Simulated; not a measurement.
System: TiS3, space group P2_1/m, 8 atoms in the cell; a = 4.95 Å, b = 3.38 Å, c = 8.75 Å, α = 90.00°, β = 97.62°, γ = 90.00°. A Hubbard U on Ti d is varied. Method: LDA, built-in PAW, no spin polarisation, no spin-orbit coupling, 5×6×3 k mesh, 420 eV cutoff.

How will the gap change from U = 0 to 8 eV?

The gap goes from 0.20 eV at U = 0 eV to 0.72 eV at U = 8 eV. For each eV of U it grows by 0.14 eV at first and by 0.00 eV at the end.

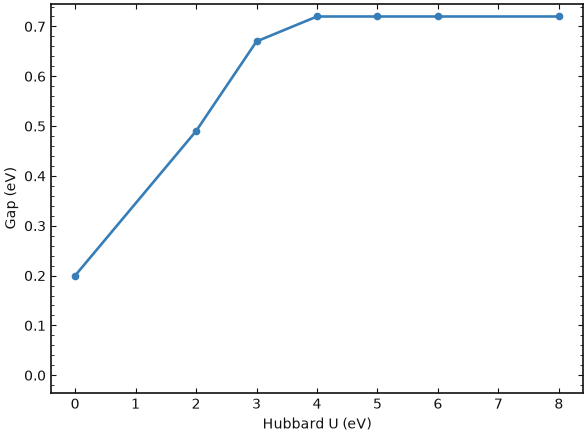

Band gap on the k mesh against U.

```
U (eV)  gap (eV)
     0      0.20
     2      0.49
     3      0.67
     4      0.72
     5      0.72
     6      0.72
     8      0.72
```

Odd divisions of the mesh miss points on the zone boundary, where band edges often lie, so the gap on the mesh can be too wide. The PAW data sets were made with another functional. LDA, GGA and most meta-GGA functionals understate gaps. The size of a U depends on the program's projectors, so values don't carry over to other programs.

Wall times with 8 atoms in the input: LDA single point, 3 s; LDA+U single point (6 runs), 3.7 to 4.9 s each. They ran on 4 threads of Arm Neoverse V2. Each time covers all that its run computed. The hosts were shared, so the times are rough. The program was a development build.
